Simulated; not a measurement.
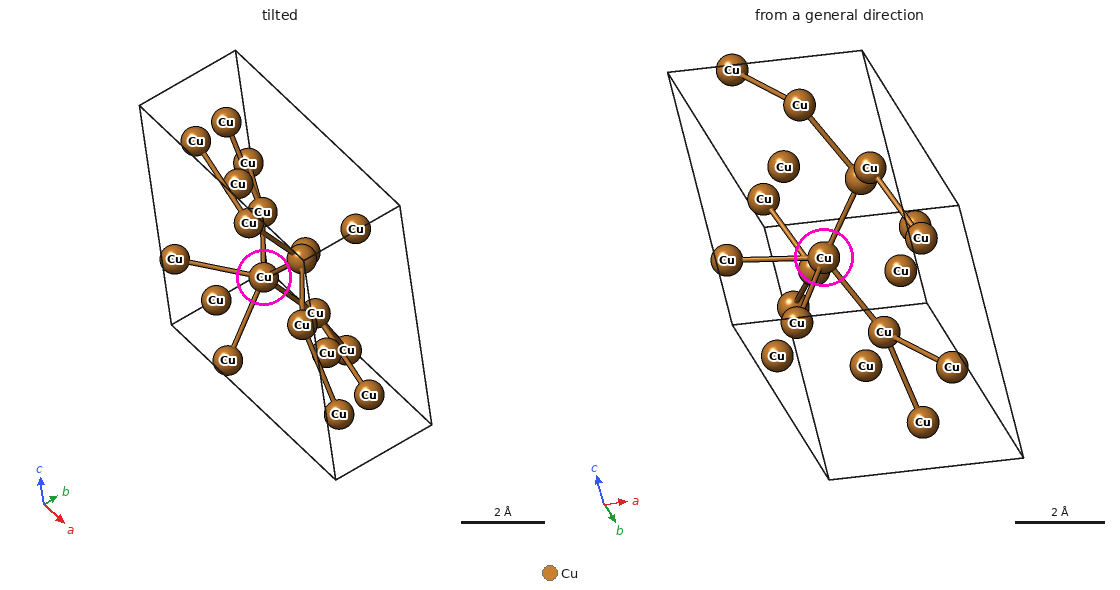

A ball-and-stick rendering, viewed slightly off an axis and from a general direction. The outline marks the supercell. The host is Cu, in a cell of 16 sites, and the cell is neutral. A ring marks the defect's site.

### How does this supercell depart from the perfect host?

An interstitial copper atom. It is bonded to five Cu at about 2.1 to 2.2 Å. Some metal-metal contacts may not be counted.

The atoms were relaxed in the host's cell with DFT PBE, scalar-relativistic, plane waves, PAW.

The PBE relaxation behind this (17 atoms in its input) needed 15 min on 4 threads of Intel Xeon at 2.7 GHz, with a peak memory of 2.4 GiB. The machine was shared, and the program was a development build.
